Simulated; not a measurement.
## Geometry relaxation of Mo5N (part 3 of 3)

The same run, continued: Mo5N (slab, 6 atoms in the cell); DFT PBEsol, scalar-relativistic, plane waves, PAW, no spin polarisation; cutoff 420 eV, 9×9×1 k-mesh, Gaussian smearing of 0.1 eV. The structure derives from an entry of the Crystallography Open Database. The input holds or restrains some coordinates. It belongs to a series of runs on one base structure; here: N put at a top Mo site.

```
WARN: The output density's exchange-correlation potential varies sharply where the density is thin. Do not read a vacuum level from v_tot or v_xc, or from such a field of the output density. On a cell that repeats whose density bears no net charge and no dipole along the vacuum's axis use v_es (v_loc + v_h of the components); under efield.dipole_correction with no amplitude use v_es + v_field, which holds any external_charges[].barrier, or the levels of the report's work_function block, which leave it out; under a non-zero efield.amplitude the vacuum is tilted and has no level; on a cell that repeats and bears such a dipole with no correction it is tilted too, and efield.dipole_correction with no amplitude gives each side of its ramp a level where efield: is served; in a cell that repeats whose density bears a net charge (total_charge, or a fill off its count) it is curved and has none; of a slab under crystal.periodic whose density bears no net charge use v_es, which has a level on each side, short of where the two are joined; of another it falls or rises all the way out and has none; of a slab beside external_charges read slab_vacuum_level instead, which it has where they leave it neutral. The grid or the basis barely resolves most such structure, and the values can differ between equally converged runs; as a rule a tighter scf.convergence.dr2_threshold does not remove it. Where the density itself ripples (under the LDA too) a higher basis.ecutwfc lessens it. The files hold the spikes' plane waves up to the density's cutoff. Files: v_tot_of_output_density and the like, and their columns of v_z.tsv (output.write_potential); v_xc_of_output_density and the like, and their columns of v_comp_z.tsv (output.write_potential_components). Measured: with its Gaussian average of σ = 0.25 Å subtracted twice, the exchange-correlation potential is over 0.1 eV at 18 of the grid points where the equally averaged density (valence and model cores) is under 1e-3 e/Å³, and 0.206 eV at the most among them, at an averaged density of 8.4e-4 e/Å³. The input density's (outcome.potential() and, of a run that writes arrays, v_tot and v_xc) is over 0.1 eV, so measured, at 18 points of its own thin density, 0.208 eV at the most. See output.write_potential in the manual, Limitations
SCF converged after 4 iterations
Free energy (F): -24860.738540 eV
Harris-Foulkes:  -24860.738540 eV  (|F-HF|=1.45e-8)
Internal energy: -24860.721942 eV  (E = F + TS)
E sigma→0 (E₀):  -24860.730241 eV
Entropy (-TS):   -0.016597 eV (-2.766 meV/atom)
Fermi energy:    2.810977 eV
Dipole field:    D = -0.160639 V/Å  (p = -0.219581 e·Å, saw-weighted, corrected)
Work function:   Φ+ = 8.0019 eV   Φ− = 3.9444 eV
Levels:          The Fermi level and band energies are counted from a zero that moves with the ramp; work functions are not
--- Per-component energies (eV) ---
  E_band       = -1538.544883
  E_kinetic    = 2323.835557
  E_local      = -98124.517448  (includes V_loc(G=0)·N_el)
  E_nonlocal   = 775.007108
  E_hartree    = 47724.637861
  E_xc         = -963.840014
  E_vxc        = -1207.990206  (∫ρ·V_xc dr)
  E_paw        = -15841.974679  (= ΣΔE_a)
  E_vpaw       = -745.796725  (= ΣTr[D̂ρ^β])
  E_aug_tail   = 0.000271  (compensation charges beyond the density's cutoff)
  E_efield     = 0.017637  (sawtooth field / dipole correction)
  E_vefield    = -8.342811  (∫n·V_field dr)
  E_ewald      = 39245.037171
  E_core_change = 1.074595  (= ΣΔE_core)
  E_smearing   = -0.016597  (= −TS)
  E_closure    = 0.000000  (closes the sum)
  Σ components = -24860.738540   (vs F -24860.738540, Δ=0.00e0)
--- Forces (eV/Å), atoms counted from 1 ---
  atom   1  Mo    -0.00000000     0.00000000     1.73393333
  atom   2  Mo     0.00000000     0.00000000    -1.72808230
  atom   3  Mo    -0.00000000     0.00000000    -0.00055853
  atom   4  Mo     0.00000000     0.00000000     0.00487292
  atom   5  Mo    -0.00000000     0.00000000    -0.01497904
  atom   6  N      0.00000000     0.00000000     0.00475541
  max |Σ_I F_I| component: 5.82e-5 eV/Å
--- Band table (eV; the first three rows and the last of 15) ---
  k-point 0: bands = ["-58.1252", "-57.9201", "-57.7166", "-57.6292", "-57.4969", "-32.4134", "-32.3358", "-32.3358", "-32.2615", "-32.1551", "-31.9718", "-31.9718", "-31.7795", "-31.6383", "-31.6383", "-31.5050", "-31.5050", "-31.4542", "-31.3374", "-31.3374", "-9.2281", "-3.5825", "-2.1580", "-1.9730", "-1.8761", "-0.8325", "-0.7267", "-0.5939", "0.7994", "0.9894", "0.9894", "1.7376", "1.7376", "1.7495", "1.9936", "2.3407", "2.3926", "2.3926", "2.7267", "3.2551", "3.6790", "3.6790", "4.0315", "4.5352", "5.1749"]
  k-point 1: bands = ["-58.1117", "-57.9150", "-57.7207", "-57.6278", "-57.5002", "-32.4463", "-32.4301", "-32.3091", "-32.2106", "-32.1705", "-31.9945", "-31.9592", "-31.7873", "-31.6361", "-31.5994", "-31.5805", "-31.5169", "-31.4186", "-31.3569", "-31.3552", "-9.1893", "-3.3350", "-1.9892", "-1.7908", "-1.7427", "-0.7897", "-0.6255", "-0.4550", "0.7430", "0.8865", "0.9371", "1.5174", "1.5453", "1.5947", "1.7969", "2.2397", "2.5455", "2.7732", "2.9085", "2.9565", "3.8199", "3.9129", "4.1057", "4.6490", "5.0027"]
  k-point 2: bands = ["-58.0743", "-57.9028", "-57.7340", "-57.6233", "-57.5089", "-32.5708", "-32.5360", "-32.2331", "-32.2304", "-32.1322", "-32.0769", "-31.9261", "-31.7724", "-31.6686", "-31.6321", "-31.5760", "-31.5534", "-31.4323", "-31.4016", "-31.3571", "-9.0889", "-2.6866", "-1.7108", "-1.6188", "-1.1503", "-0.8574", "-0.5278", "0.1295", "0.4802", "0.6620", "0.9294", "1.1681", "1.3184", "1.6561", "1.9800", "2.1264", "2.3465", "2.6160", "3.3707", "3.4060", "3.8734", "3.8821", "4.1822", "4.4079", "4.5111"]
  k-point 14: bands = ["-57.9423", "-57.8780", "-57.7553", "-57.5879", "-57.5091", "-32.7566", "-32.7432", "-32.3562", "-32.2886", "-32.1470", "-32.0477", "-32.0111", "-31.9334", "-31.8739", "-31.8462", "-31.7044", "-31.6409", "-31.6008", "-31.4271", "-31.4112", "-8.6213", "-1.6668", "-1.6193", "-0.6811", "-0.6725", "-0.5074", "-0.2756", "-0.2141", "0.2435", "0.3699", "0.4395", "0.8904", "1.5125", "1.5654", "1.8018", "3.1045", "3.1527", "4.3781", "4.5014", "4.8724", "4.9198", "5.2085", "5.3770", "5.5376", "5.5851"]
--- Relaxed structure (7 steps of the walk, 7 accepted, 0 SCFs on fresh bases) ---
  F+E_penalty+E_count = -24860.73853984 eV   max|allowed force component| = 1.498e-2 eV/Å
  atoms:
    - { symbol: Mo, position: [0.5, 0.5, 0.33651886429999994] }
    - { symbol: Mo, position: [0.0, 0.0, 0.39846420489999995] }
    - { symbol: Mo, position: [0.5, 0.5, 0.4607045430188702] }
    - { symbol: Mo, position: [3.6782716491363246e-35, 0.0, 0.5203985543579863] }
    - { symbol: Mo, position: [0.5, 0.5, 0.59073849649871] }
    - { symbol: N, position: [0.5, 0.5, 0.6560953496256539] }
```

## Trajectory as extended XYZ (Å, eV, eV/Å), 7 frames, from step=1 to step=7
```
6
Lattice="3.1293 0.0000 0.0000 0.0000 3.1293 0.0000 0.0000 0.0000 25.2586" Properties=species:S:1:pos:R:3:forces:R:3 step=1 energy=-24857.79319
Mo    1.5647    1.5647    8.5000    0.0000   0.0000   1.2668
Mo    0.0000    0.0000   10.0647    0.0000   0.0000  -1.1949
Mo    1.5647    1.5647   11.5897    0.0000   0.0000  -0.4242
Mo    0.0000    0.0000   13.2149    0.0000   0.0000  -1.0520
Mo    1.5647    1.5647   14.5935    0.0000   0.0000   6.2906
N     1.5647    1.5647   16.8535    0.0000   0.0000  -4.8867
6
Lattice="3.1293 0.0000 0.0000 0.0000 3.1293 0.0000 0.0000 0.0000 25.2586" Properties=species:S:1:pos:R:3:forces:R:3 step=2 energy=-24859.85820
Mo    1.5647    1.5647    8.5000    0.0000   0.0000   1.3277
Mo    0.0000    0.0000   10.0647    0.0000   0.0000  -1.5524
Mo    1.5647    1.5647   11.5723    0.0000   0.0000   0.5120
Mo    0.0000    0.0000   13.2087    0.0000   0.0000  -0.5755
Mo    1.5647    1.5647   14.7885    0.0000   0.0000   5.3278
N     1.5647    1.5647   16.6818    0.0000   0.0000  -5.0380
6
Lattice="3.1293 0.0000 0.0000 0.0000 3.1293 0.0000 0.0000 0.0000 25.2586" Properties=species:S:1:pos:R:3:forces:R:3 step=3 energy=-24860.24764
Mo    1.5647    1.5647    8.5000    0.0000   0.0000   1.7117
Mo    0.0000    0.0000   10.0647    0.0000   0.0000  -1.7824
Mo    1.5647    1.5647   11.6070    0.0000   0.0000   0.8513
Mo    0.0000    0.0000   13.2013    0.0000   0.0000  -1.0475
Mo    1.5647    1.5647   14.9619    0.0000   0.0000  -7.9178
N     1.5647    1.5647   16.4905    0.0000   0.0000   8.1850
6
Lattice="3.1293 0.0000 0.0000 0.0000 3.1293 0.0000 0.0000 0.0000 25.2586" Properties=species:S:1:pos:R:3:forces:R:3 step=4 energy=-24860.70379
Mo    1.5647    1.5647    8.5000    0.0000   0.0000   1.6855
Mo    0.0000    0.0000   10.0647    0.0000   0.0000  -1.9515
Mo    1.5647    1.5647   11.6330    0.0000   0.0000  -0.4567
Mo    0.0000    0.0000   13.0830    0.0000   0.0000   0.8037
Mo    1.5647    1.5647   14.8796    0.0000   0.0000   1.0498
N     1.5647    1.5647   16.5537    0.0000   0.0000  -1.1319
6
Lattice="3.1293 0.0000 0.0000 0.0000 3.1293 0.0000 0.0000 0.0000 25.2586" Properties=species:S:1:pos:R:3:forces:R:3 step=5 energy=-24860.73656
Mo    1.5647    1.5647    8.5000    0.0000   0.0000   1.7217
Mo    0.0000    0.0000   10.0647    0.0000   0.0000  -1.7210
Mo    1.5647    1.5647   11.6316    0.0000   0.0000   0.1127
Mo    0.0000    0.0000   13.1544    0.0000   0.0000  -0.2167
Mo    1.5647    1.5647   14.9102    0.0000   0.0000  -0.0392
N     1.5647    1.5647   16.5595    0.0000   0.0000   0.1440
6
Lattice="3.1293 0.0000 0.0000 0.0000 3.1293 0.0000 0.0000 0.0000 25.2586" Properties=species:S:1:pos:R:3:forces:R:3 step=6 energy=-24860.73854
Mo    1.5647    1.5647    8.5000    0.0000   0.0000   1.7339
Mo    0.0000    0.0000   10.0647    0.0000   0.0000  -1.7281
Mo    1.5647    1.5647   11.6368    0.0000   0.0000  -0.0005
Mo    0.0000    0.0000   13.1445    0.0000   0.0000   0.0048
Mo    1.5647    1.5647   14.9212    0.0000   0.0000  -0.0149
N     1.5647    1.5647   16.5721    0.0000   0.0000   0.0047
6
Lattice="3.1293 0.0000 0.0000 0.0000 3.1293 0.0000 0.0000 0.0000 25.2586" Properties=species:S:1:pos:R:3:forces:R:3 step=7 energy=-24860.73854
Mo    1.5647    1.5647    8.5000    0.0000   0.0000   1.7339
Mo    0.0000    0.0000   10.0647    0.0000   0.0000  -1.7281
Mo    1.5647    1.5647   11.6368    0.0000   0.0000  -0.0006
Mo    0.0000    0.0000   13.1445    0.0000   0.0000   0.0049
Mo    1.5647    1.5647   14.9212    0.0000   0.0000  -0.0150
N     1.5647    1.5647   16.5721    0.0000   0.0000   0.0048
```

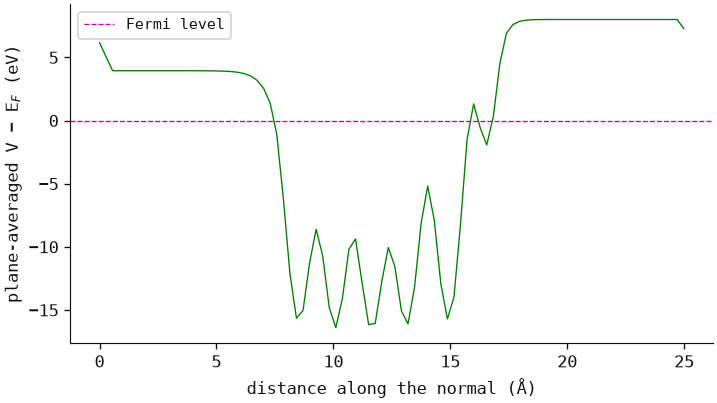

*Plane average of the electrostatic potential energy of an electron across the cell, from the Fermi level.*

The vacuum level lies 8.00 eV above the Fermi level on the upper side and 3.94 eV on the lower.

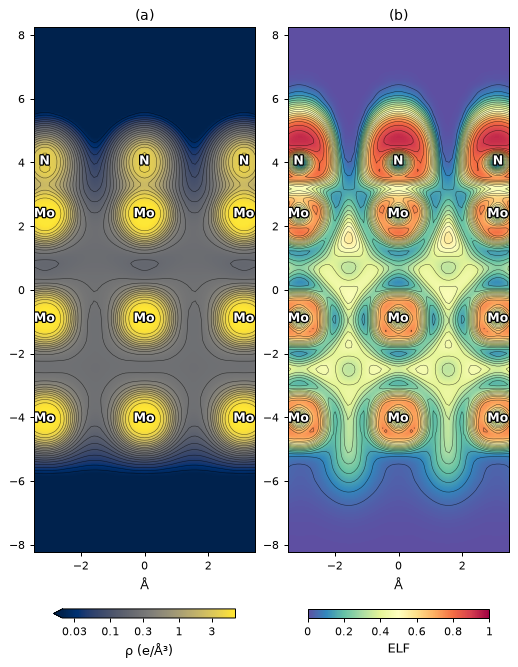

*(a) valence charge density (pseudo); (b) electron localisation function on the (010) plane of the calculation cell, a cut from vacuum to vacuum.*

Mo–N (1.65 Å): the density is about 2.3 e/Å³ at the midpoint; the ELF is about 0.50 at the midpoint. The density dies away to nearly zero in the vacuum. The strong features right at Mo lie inside the PAW spheres (semicore, d or f shells) and say nothing about bonding. The fields are those of the smooth PAW valence density.

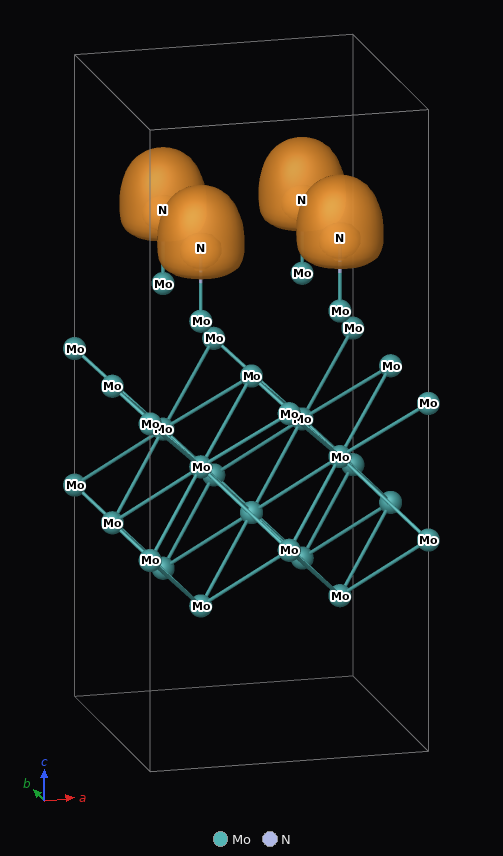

*Isosurface of the ELF at 0.7 (orange), seen slightly off an axis. Only the valence region is drawn (cores and ρ < 0.01 e/Å³ removed). Sticks mark near contacts.*

Profiles from the grid: Mo–N (1.65 Å): the ELF is about 0.50 at the midpoint. Mo–Mo (2.68 Å): the ELF is about 0.35 at the midpoint; no localised pair between them.

The run was set up as follows.

## The input
```yaml
crystal:
  lattice:
    - [3.1293068542, 0.0, 0.0]
    - [0.0, 3.1293068542, 0.0]
    - [0.0, 0.0, 25.2586137085]
  atoms:
    - { symbol: Mo, position: [0.5, 0.5, 0.3365188643] }
    - { symbol: Mo, position: [0.0, 0.0, 0.3984642049] }
    - { symbol: Mo, position: [0.5, 0.5, 0.4588414454] }
    - { symbol: Mo, position: [0.0, 0.0, 0.5231835003] }
    - { symbol: Mo, position: [0.5, 0.5, 0.5777626996] }
    - { symbol: "N", position: [0.5, 0.5, 0.667237127] }
basis:
  ecutwfc: 420
kpoints:
  mp_grid: { grid: [9, 9, 1] }
hamiltonian:
  xc: pbesol
scf:
  occupations: { method: gaussian, width: 0.1 }
output:
  forces: true
  eigenvalues: true
  write_density: true
  write_potential: true
  elf: true
  volumetric_format: npy
relax:
  adjacent_minimum: "off"
  f_tol: 0.03
  max_steps: 70
  constraints: [{ sites: [0, 1] }]
efield:
  axis: 3
  dipole_correction: true
  ramp_width: 0.04
```

Run as:
```bash
dft run input.yaml --threads 2 --pin off --max-ram 5120MiB --backend cpu --events-out ev --progress --plain --runs-dir out
```

## Results in brief

- outcome: converged under the restraints of the input
- electrons treated: 75
- free energy: −24860.7385 eV
- work function, top face: 8.00 eV
- work function, bottom face: 3.94 eV
- Fermi energy: 2.811 eV
- gap on the k-point mesh: none (metallic)
- final volume: 247.35 Å³
- work function (upper face): 8.00 eV
- largest force (length of the vector) at the end, held atoms and coordinates included: 1.734 eV/Å
- hardware: 2 threads of Intel Xeon (Sapphire Rapids), 32 GiB of memory available, shared host
- wall time: 45 s (CPU time 89 s)
- peak memory: 0.6 GiB

## Remarks

Warnings of the run: the exchange-correlation potential is rough where the density is thin. The cell holds an odd number of electrons but the run has no spin polarisation.
